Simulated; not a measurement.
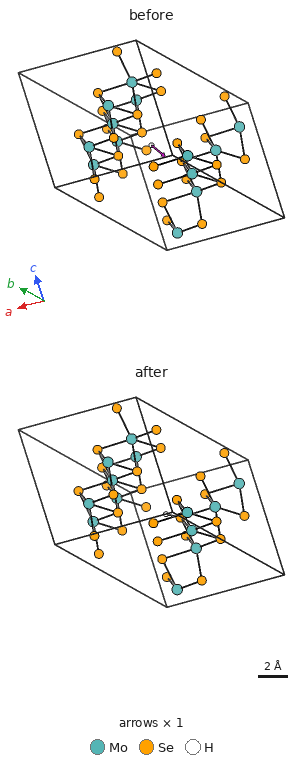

The structure of a defect cell of composition Mo13HSe26 before (top) and after (bottom) a relaxation, at one scale. The purple arrows give the displacements, at their true length.

The picture is a ball-and-stick view of the cell of the calculation, reduced to other axes (origin shifted), seen from a free direction. Lengths and directions refer to the drawn axes.

Case: H interstitial, charge +0, atoms relaxed at the host's cell.

All numbers below come from an electronic-structure code, DFT PBE, scalar-relativistic, plane waves, PAW. Set-up: plane-wave cutoff 420 eV; k-point mesh 2 × 2 × 2; occupations gaussian; smearing width 0.01 eV; mesh shifted by (0.5, 0.5, 0.5); collinear spin; atoms relaxed in a fixed cell; force threshold 0.025 eV/Å; at most 45 steps.

Question: Describe what moved and what it gained.

Answer: The run was cut off at its time limit before the relaxation converged, so the last structure is only a point on the way. Over 12 geometry steps the energy falls by 0.366 eV per cell of the calculation. Largest force component: 0.17 eV/Å at the start, 0.22 eV/Å at the end. The H atom moves most: 1.42 Å roughly along [0 −3 −1]. Largest moves by element: H 1.42 Å, Se 0.10 Å, Mo 0.06 Å. The lattice vectors keep their values. Some distances before and after: H–Se 2.546 → 1.614 Å, Mo–Se 2.542 → 2.654 Å, Mo–Se 2.542 → 2.581 Å, Mo–Se 2.542 → 2.526 Å. New near contacts form, among them: H–Se (2.55 → 1.61 Å). Cost: 81 min on 4 threads of Intel(R) Xeon(R) Processor @ 2.50GHz (Skylake/Cascade Lake), on a shared host, peak memory 6.5 GiB.
